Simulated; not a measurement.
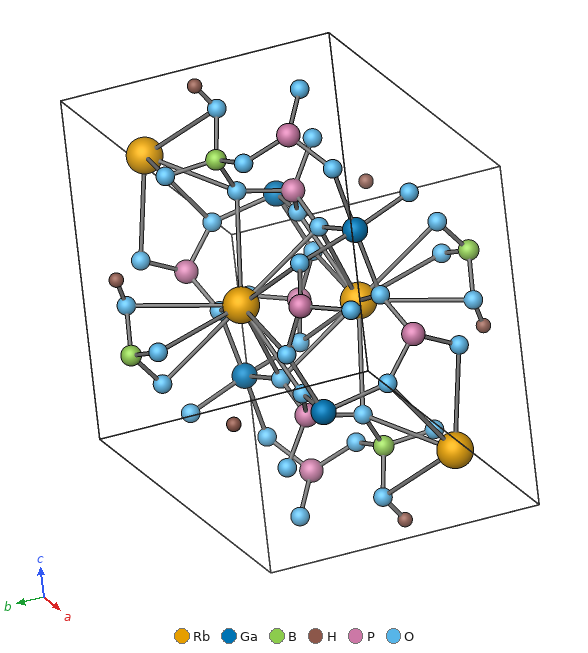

A ball-and-stick rendering, viewed from a general direction. The frame is the conventional unit cell; atoms at its boundary are shown with their periodic copies. Cell: a = 9.349 Å, b = 8.367 Å, c = 9.554 Å, α = 90.00°, β = 102.95°, γ = 90.00°.

Notes on the structure:

- The stoichiometry is RbGaBP₂HO₉.
- Its lattice is primitive monoclinic, its space group P2_1/c (No. 14).
- The cell comprises 4 formula units: 4 Rb, 4 Ga, 4 B, 8 P, 4 H, 36 O.
- Neighbours within bonding distance: Rb 10, Ga 6, B 4, P 4, H 1 and O 2 to 4 (mean 3.2).

It goes back to a structure listed in the Materials Project. Earlier steps of the study may have refined or changed the cell and positions. A calculation with the program used it as input.

At this level of theory the cell isn't at rest (compressed, at 6 GPa and force components up to 0.7 eV/Å), so its distances can differ from those at equilibrium, the more so the softer the solid.

Run time: the run behind this (60 atoms in its input) took 5.1 min on one thread of Arm Neoverse V1, with a peak memory of 2.1 GiB. The host was shared with other jobs. The program was a development build.
